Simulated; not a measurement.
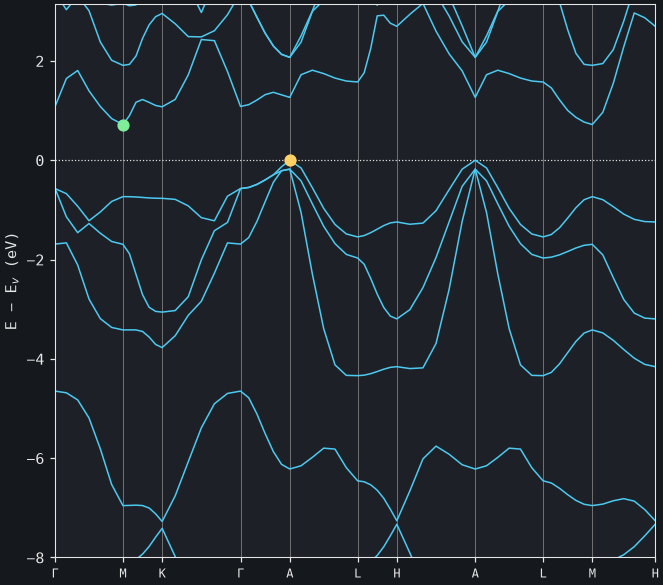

Band structure of SrGaSiH, space group P3m1 (No. 156), 4 atoms in the cell. Computed with an electronic-structure code: DFT with r2SCAN, PAW plane waves, no spin polarisation, 7×7×5 k mesh, 500 eV cutoff. Energies are counted from the top of the valence band. The path runs straight from each named point to the next. The path has few k points, so lines between them are rough.

The material is gapped. The gap along this path is 0.72 eV and indirect, from the valence-band top at A to the conduction-band bottom at M; the smallest direct gap is 1.27 eV, at A. The top valence level at A is a single band, not degenerate (spin aside). The next level lies only 0.18 eV lower. The direct gaps are 3.94 eV at H, 1.27 eV at A and 1.84 eV at K.

The run behind this (4 atoms in its input) took 48 s on one thread (processor not recorded). The program was a development build.
